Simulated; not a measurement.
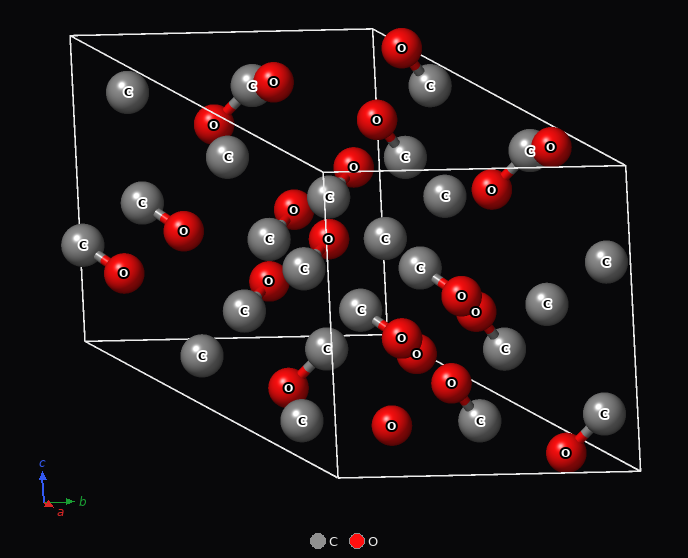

The image is a ball-and-stick drawing of a crystal, viewed slightly off an axis. The lines enclose the conventional unit cell; boundary atoms appear with their images.

Edges and angles: a = 24.54 Å, b = 5.95 Å, c = 5.95 Å, α = 90.00°, β = 104.04°, γ = 90.00°.

The composition is CO.

### What lattice type does the structure have?

Base-centred monoclinic.

### How many neighbours does C have, and of what kind?

One O at about 1.1 Å.

### Which atoms are bonded to O?

Each O has one C at about 1.1 Å.

### What kind of network do the bonds form?

The bonds build separate CO groups.

Provenance: a structure as deposited in the Crystallography Open Database. The cell was then strained or its atoms displaced on purpose. It went into a calculation with the program.

Run time: the PBEsol single point behind this (16 atoms in its input) needed 26 s on 2 threads of Arm Neoverse V2, with a peak memory of 0.74 GiB. The host was shared, and the program was a development build.
